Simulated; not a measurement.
The input:

```
crystal:
  lattice:
    - [2.8383342692, 0.0, 0.0]
    - [0.0, 6.4819179941, 0.0]
    - [0.0, 0.0, 27.3168769637]
  atoms:
    - { symbol: O, position: [0.0, 0.9996465559, 0.2745555434] }
    - { symbol: O, position: [0.5, 0.2997316602, 0.3219747152] }
    - { symbol: V, position: [0.0, 0.4997271971, 0.3220178646], spin: 0.92 }
    - { symbol: V, position: [0.5, 0.9997271971, 0.3220178646], spin: 0.92 }
    - { symbol: O, position: [0.5, 0.699722734, 0.322061014] }
    - { symbol: O, position: [0.0, 0.9998078383, 0.3694801857] }
    - { symbol: O, position: [0.0, 0.4993737529, 0.3932103004] }
    - { symbol: O, position: [0.5, 0.7994588573, 0.4406294721] }
    - { symbol: V, position: [0.0, 0.9994543942, 0.4406726215], spin: 0.92 }
    - { symbol: V, position: [0.5, 0.4994543942, 0.4406726215], spin: 0.92 }
    - { symbol: O, position: [0.5, 0.1994499311, 0.4407157709] }
    - { symbol: O, position: [0.0, 0.4995350354, 0.4881349426] }
    - { symbol: O, position: [0.0, 0.99910095, 0.5118650574] }
    - { symbol: O, position: [0.5, 0.2991860544, 0.5592842291] }
    - { symbol: V, position: [0.0, 0.4991815913, 0.5593273785], spin: 0.92 }
    - { symbol: V, position: [0.5, 0.9991815913, 0.5593273785], spin: 0.92 }
    - { symbol: O, position: [0.5, 0.6991771282, 0.5593705279] }
    - { symbol: O, position: [0.0, 0.9992622325, 0.6067896996] }
    - { symbol: O, position: [0.0, 0.4988281471, 0.6305198143] }
    - { symbol: O, position: [0.5, 0.7989132515, 0.677938986] }
    - { symbol: V, position: [0.0, 0.9989087884, 0.6779821354], spin: 0.92 }
    - { symbol: V, position: [0.5, 0.4989087884, 0.6779821354], spin: 0.92 }
    - { symbol: O, position: [0.5, 0.1989043253, 0.6780252848] }
    - { symbol: O, position: [0.0, 0.4989894296, 0.7254444566] }
basis:
  ecutwfc: 420
kpoints:
  mp_grid: { grid: [12, 6, 1] }
hamiltonian:
  xc: pbe
scf:
  occupations: { method: gaussian, width: 0.1 }
output:
  forces: true
  stress: true
  eigenvalues: true
  populations: true
  write_density: true
  write_potential: true
  elf: true
  volumetric_format: npy
magnetization:
  spin_polarized: true
efield:
  axis: 3
  dipole_correction: true
  ramp_width: 0.04
```

Command:
```bash
dft run input.yaml --threads 2 --pin off --max-ram 5120MiB --backend cpu --events-out ev --progress --plain --runs-dir out
```

What does the potential across the slab give for the work function?

The work function is 5.52 eV, the same on both faces. The two vacuum levels agree, so the slab has no net dipole along its normal. The outermost atoms are 12.3 Å apart, which leaves 15.0 Å of vacuum in a cell 27.3 Å high.

The atoms aren't at rest in this cell (largest force 3.3 eV/Å), so the relaxed material can differ.

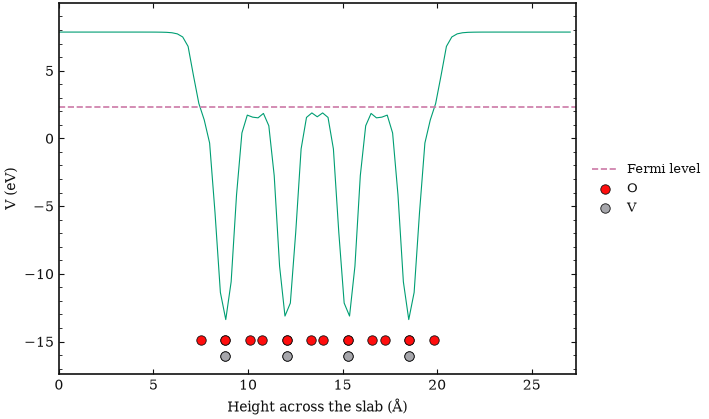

Plane-averaged electrostatic potential energy of an electron across the slab; circles at the bottom mark the heights of the atoms.

Time and hardware: the PBE single point behind this (24 atoms in its input) took 6.6 min of wall time on 2 threads of Arm Neoverse V2, with a peak memory of 2.6 GiB. The host was shared with other jobs. The program was a development build.
